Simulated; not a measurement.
Structure data:

```
Mn Ir
1.0
     2.62507    0.00000    0.00000
    -1.31254    2.27338    0.00000
     0.00000    0.00000   12.59434
Mn Ir
3 3
Direct
  0.33333 0.66667 0.16667
  0.00000 0.00000 0.50000
  0.66667 0.33333 0.83333
  0.00000 0.00000 0.00000
  0.66667 0.33333 0.33333
  0.33333 0.66667 0.66667
```

> What does this file describe?

Its composition is MnIr. The lattice is rhombohedral (trigonal R) and the space group R-3m (No. 166). Atoms per cell: 6 (3 Mn, 3 Ir). The Mn atoms are each bonded to six Mn and six Ir in a cuboctahedral arrangement (2.63 Å to Mn, 2.59 Å to Ir). About every Ir there are six Mn and six Ir in a cuboctahedral arrangement (2.59 Å to Mn, 2.63 Å to Ir). The bonds build a three-dimensional framework.

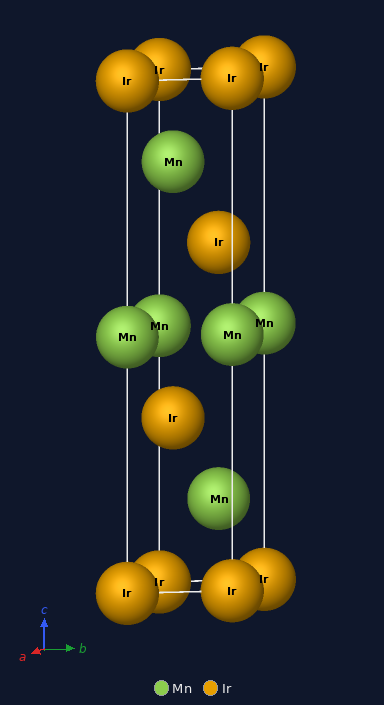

The figure gives a spheres-only picture of the atoms, viewed slightly off an axis. The parallelepiped is the conventional unit cell. Colours: manganese green, iridium orange.

Origin of the cell: a structure listed in the Materials Project. Earlier steps of the study, as a rule a relaxation of our own, may have changed the cell and positions, so they can lie some per cent off the listed ones. It was set up as input for a calculation with the program.

Run time: a run of the PBEsol single point behind this (8 atoms in its input) was stopped at its time limit after 4.9 min of wall time on one thread of Intel Xeon Platinum 8259CL (Skylake/Cascade Lake), with a peak memory of 2 GiB. The host was shared, so the time is rough. The program was a development build.
